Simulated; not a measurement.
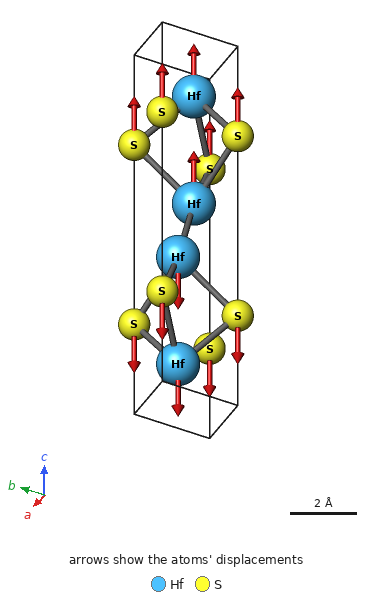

Normal modes of crystalline Hf2S relaxed at 8 GPa, space group P6₃/mmc (No. 194), at the zone centre. The optical levels lie at 75 (×2), 88 (×2), 117 (×2), 124, 141, 164, 285 (×2), 291 (×2), 351, 352 cm⁻¹. One mode is drawn. Displacements are drawn as red arrows; their common scale and sign are arbitrary. The picture is a ball-and-stick view of the cell of the calculation, seen from a free direction.

These are results of DFT PBEsol, scalar-relativistic, plane waves, PAW, not measurements. Settings: plane-wave cutoff 420 eV; k-point mesh 12 × 12 × 4; occupations fermi dirac; smearing width 0.15 eV; target pressure 8 GPa; no spin polarisation.

The frequencies depend somewhat on the k-mesh and the smearing.

> To which level does it belong?

The level at 141 cm⁻¹. This is the B₁g mode, optical level 5 of 10, counted from below, silent by symmetry (neither infrared- nor Raman-active). All motion is along c; atoms of one kind move against one another, with no net shift of any sublattice; of the bonds it mainly stretches Hf–Hf, some lengthening while others shorten; the kinetic energy is shared as Hf 91 %, S 9 %.

The PBEsol phonon run behind this needed 6.5 min of wall time on 2 threads of Intel Xeon Platinum 8259CL (Skylake/Cascade Lake), with a peak memory of 3.8 GiB. Launch command: `dft run input.yaml --threads 2 --pin off --max-ram 6144MiB --backend cpu --events-out ev --progress --plain --runs-dir out`. The host was shared, and the program was a development build.
